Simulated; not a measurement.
**What a change does: single-point calculation on BN**

System: BN (Pm, 4 atoms in the cell).
Method of the first run: DFT PBEsol, scalar-relativistic, plane waves, PAW, no spin polarisation.

The structure derives from an entry of the Crystallography Open Database. Text and figures count atoms from 1; the logs count them from 0 in places.

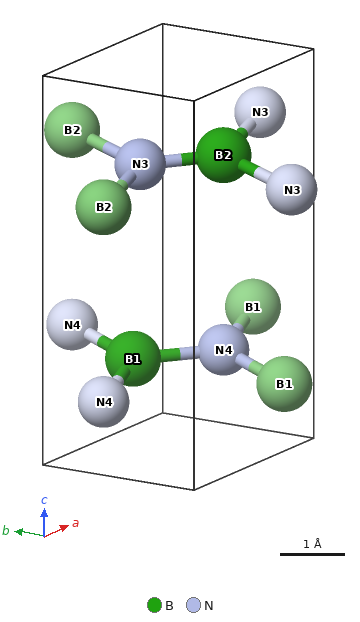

The input geometry (ball-and-stick view of the cell of the calculation, seen at an oblique angle; neighbours outside the cell are drawn fainter; atoms are numbered from 1 in the order of the input). Near neighbours in the crystal (not all of them lie inside the picture): B has 3 N at 1.34 to 1.53 Å; N has 3 B at 1.34 to 1.53 Å.

## Input file, the first run
```yaml
crystal:
  lattice:
    - [2.5043488457, 0.0, 0.0]
    - [-1.2521744229, 2.1688297203, 0.0]
    - [0.0, 0.0, 7.0190956742]
  atoms:
    - { symbol: B, position: [0.3333333333, 0.6666666667, 0.25] }
    - { symbol: B, position: [0.6666666667, 0.3333333333, 0.75] }
    - { symbol: "N", position: [0.3467586116, 0.6299881243, 0.75] }
    - { symbol: "N", position: [0.6666666667, 0.3333333333, 0.25] }
basis:
  ecutwfc: 420
kpoints:
  mp_grid: { grid: [12, 12, 4] }
hamiltonian:
  xc: pbesol
scf:
  occupations: { method: gaussian, width: 0.05 }
output:
  forces: true
  stress: true
  eigenvalues: true
```

Launched with:
```bash
dft run input.yaml --threads 1 --pin off --max-ram 2560MiB --backend cpu --events-out ev --progress --plain --runs-dir out
```

Hardware: 1 thread of AMD EPYC (Zen 3), 32 GiB of memory available, shared host.

## Output, shortened to warnings, some set-up lines, iterations and results (the first run)
```
Basis set: ecut = 420 eV, 761 PW (Γ), exchange–correlation on 36×36×96 points (8 copies of the dense FFT grid, shifted against one another)
Symmetry: 2 space group operations
k-points: 222 of 576 (time reversal used)
Initial density: superposition of atomic densities (neutral atoms: chi_scale 0, normalization atom), corrected by the library's trained network
[...]
SCF iter   1: F=—  HF=-1067.277541 eV  |F-HF|=—  |Δ(HF+E_count)|=         —  Δρ=8.34e-3  dr2=2.31e-2  ethr=1.77e-3  ⟨swp⟩=6.7  Hψ=16493  notcnv=0
SCF iter   2: F=—  HF=-1067.271984 eV  |F-HF|=—  |Δ(HF+E_count)|=   5.56e-3  Δρ=2.99e-3  dr2=2.32e-3  ethr=1.45e-4  ⟨swp⟩=2.5  Hψ=6788  notcnv=0
SCF iter   3: F=—  HF=-1067.271446 eV  |F-HF|=—  |Δ(HF+E_count)|=   5.38e-4  Δρ=8.91e-4  dr2=1.54e-4  ethr=1.45e-5  ⟨swp⟩=2.3  Hψ=4417  notcnv=0
SCF iter   4: F=—  HF=-1067.271529 eV  |F-HF|=—  |Δ(HF+E_count)|=   8.32e-5  Δρ=1.48e-4  dr2=2.83e-6  ethr=9.66e-7  ⟨swp⟩=2.8  Hψ=4505  notcnv=0
SCF iter   5: F=—  HF=-1067.271559 eV  |F-HF|=—  |Δ(HF+E_count)|=   2.95e-5  Δρ=1.65e-5  dr2=4.93e-8  ethr=1.77e-8  ⟨swp⟩=2.4  Hψ=4121  notcnv=0
SCF iter   6: F=-1067.271559 eV  HF=-1067.271559 eV  |F-HF|=1.02e-8  |Δ(HF+E_count)|=   7.06e-8  Δρ=7.82e-6  dr2=1.78e-8  ethr=3.08e-10  ⟨swp⟩=2.2  Hψ=9981  notcnv=0
SCF 1 converged in 6 iterations: F = -1067.271559 eV  dr2 = 1.78e-8
SCF converged after 6 iterations
Free energy (F): -1067.271559 eV
Harris-Foulkes:  -1067.271559 eV  (|F-HF|=1.02e-8)
Internal energy: -1067.271559 eV  (E = F + TS)
E sigma→0 (E₀):  -1067.271559 eV
Fermi energy:    6.077565 eV
--- Per-component energies (eV) ---
  E_band       = -48.496306
  E_kinetic    = 365.943557
  E_local      = -751.066363  (includes V_loc(G=0)·N_el)
  E_nonlocal   = 116.348719
  E_hartree    = 246.827513
  E_xc         = -182.417676
  E_vxc        = -227.295321  (∫ρ·V_xc dr)
  E_paw        = -397.975581  (= ΣΔE_a)
  E_vpaw       = -46.081789  (= ΣTr[D̂ρ^β])
  E_aug_tail   = 0.000194  (compensation charges beyond the density's cutoff)
  E_ewald      = -465.017542
  E_core_change = 0.085620  (= ΣΔE_core)
  E_smearing   = -0.000000  (= −TS)
  E_closure    = -0.000000  (closes the sum)
  Σ components = -1067.271559   (vs F -1067.271559, Δ=0.00e0)
--- Forces (eV/Å), atoms counted from 1 ---
  atom   1  B      0.00073333    -0.00112145     0.00000000
  atom   2  B      4.19394629    -3.34979351     0.00000000
  atom   3  N     -4.19919507     3.35309335     0.00000000
  atom   4  N      0.00455166    -0.00220693     0.00000000
  max |Σ_I F_I| component: 3.62e-5 eV/Å
--- Stress (GPa, compression-positive) ---
        8.473834      -5.621662       0.000000
       -5.621702      -0.949202       0.000000
        0.000000       0.000000       0.038318
  P = ⅓ Tr σ = 2.5210 GPa (25.210 kbar)
```

The input of the second run differs as follows (lines with − go, lines with + come):
```diff
-  mp_grid: { grid: [12, 12, 4] }
+  mp_grid: { grid: [10, 10, 3] }
+  dispersion: d4
```

Predict how the results change.

The total energies belong to different models, so their difference says nothing on which is more stable or more accurate. The pressure goes from 2.52 to 1.25 GPa. The number of SCF iterations is the same. The irreducible k-points go from 222 to 104. On the same kind of shared host the second run took about 0.66 times as long.

## Output, shortened to warnings, some set-up lines, iterations and results (the second run)
```
Basis set: ecut = 420 eV, 761 PW (Γ), exchange–correlation on 36×36×96 points (8 copies of the dense FFT grid, shifted against one another)
Symmetry: 2 space group operations
k-points: 104 of 300 (time reversal used)
Initial density: superposition of atomic densities (neutral atoms: chi_scale 0, normalization atom), corrected by the library's trained network
[...]
SCF iter   1: F=—  HF=-1067.628065 eV  |F-HF|=—  |Δ(HF+E_count)|=         —  Δρ=8.34e-3  dr2=2.31e-2  ethr=1.77e-3  ⟨swp⟩=6.7  Hψ=7711  notcnv=0
SCF iter   2: F=—  HF=-1067.622516 eV  |F-HF|=—  |Δ(HF+E_count)|=   5.55e-3  Δρ=2.99e-3  dr2=2.32e-3  ethr=1.45e-4  ⟨swp⟩=2.6  Hψ=3186  notcnv=0
SCF iter   3: F=—  HF=-1067.621978 eV  |F-HF|=—  |Δ(HF+E_count)|=   5.38e-4  Δρ=8.90e-4  dr2=1.54e-4  ethr=1.45e-5  ⟨swp⟩=2.2  Hψ=2053  notcnv=0
SCF iter   4: F=—  HF=-1067.622061 eV  |F-HF|=—  |Δ(HF+E_count)|=   8.29e-5  Δρ=1.48e-4  dr2=2.85e-6  ethr=9.64e-7  ⟨swp⟩=2.7  Hψ=2107  notcnv=0
SCF iter   5: F=—  HF=-1067.622091 eV  |F-HF|=—  |Δ(HF+E_count)|=   3.06e-5  Δρ=1.69e-5  dr2=5.36e-8  ethr=1.78e-8  ⟨swp⟩=2.3  Hψ=1974  notcnv=0
SCF iter   6: F=-1067.622091 eV  HF=-1067.622091 eV  |F-HF|=9.64e-9  |Δ(HF+E_count)|=   6.70e-8  Δρ=7.95e-6  dr2=1.80e-8  ethr=3.35e-10  ⟨swp⟩=2.2  Hψ=4737  notcnv=0
SCF 1 converged in 6 iterations: F = -1067.622091 eV  dr2 = 1.80e-8
SCF converged after 6 iterations
Free energy (F): -1067.622091 eV
Harris-Foulkes:  -1067.622091 eV  (|F-HF|=9.64e-9)
Internal energy: -1067.622091 eV  (E = F + TS)
E sigma→0 (E₀):  -1067.622091 eV
Fermi energy:    6.062061 eV
--- Per-component energies (eV) ---
  E_band       = -48.496012
  E_kinetic    = 365.943912
  E_local      = -751.066887  (includes V_loc(G=0)·N_el)
  E_nonlocal   = 116.348603
  E_hartree    = 246.827905
  E_xc         = -182.417716
  E_vxc        = -227.295359  (∫ρ·V_xc dr)
  E_paw        = -397.975628  (= ΣΔE_a)
  E_vpaw       = -46.081839  (= ΣTr[D̂ρ^β])
  E_aug_tail   = 0.000194  (compensation charges beyond the density's cutoff)
  E_ewald      = -465.017542
  E_disp       = -0.350553  (pairwise vdW)
  E_core_change = 0.085620  (= ΣΔE_core)
  E_smearing   = -0.000000  (= −TS)
  E_closure    = -0.000000  (closes the sum)
  Σ components = -1067.622091   (vs F -1067.622091, Δ=0.00e0)
--- Forces (eV/Å), atoms counted from 1 ---
  atom   1  B      0.00076964    -0.00115798     0.00000000
  atom   2  B      4.19250341    -3.34754971     0.00000000
  atom   3  N     -4.19775579     3.35085578     0.00000000
  atom   4  N      0.00451772    -0.00217500     0.00000000
  max |Σ_I F_I| component: 3.50e-5 eV/Å
--- Stress (GPa, compression-positive) ---
        7.305691      -5.619302       0.000000
       -5.619343      -2.105187       0.000000
        0.000000       0.000000      -1.438503
  P = ⅓ Tr σ = 1.2540 GPa (12.540 kbar)
```

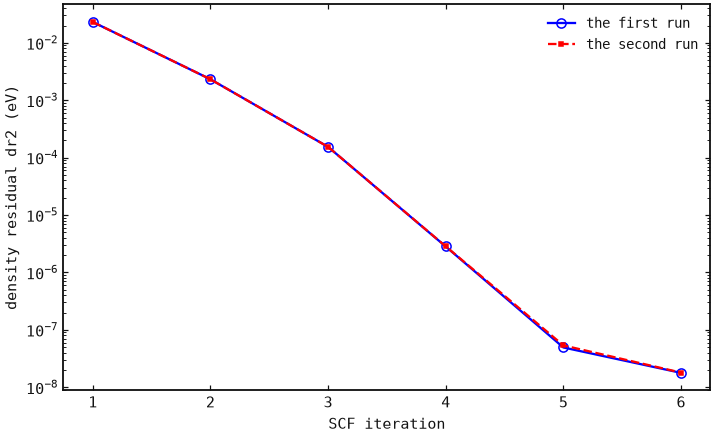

Convergence of the two runs: density residual dr2 against the SCF iteration. The first run takes 6 iterations in all, and the second run takes 6.

## The two runs side by side

| quantity | the first run | the second run |
| --- | --- | --- |
| outcome | converged | converged |
| free energy per atom (eV) | −266.8179 | −266.9055 |
| gap on the mesh (eV) | 3.98 | 4.00 |
| pressure (GPa) | 2.52 | 1.25 |
| largest force (eV/Å) | 5.374 | 5.371 |
| SCF iterations | 6 | 6 |
| irreducible k-points | 222 | 104 |
| plane waves at Γ | 761 | 761 |
| wall time (shared host) | 7.1 s | 4.7 s |

For the second run: These settings are looser than, or depart from, a standard set-up, so the numbers are not reference values for this system.
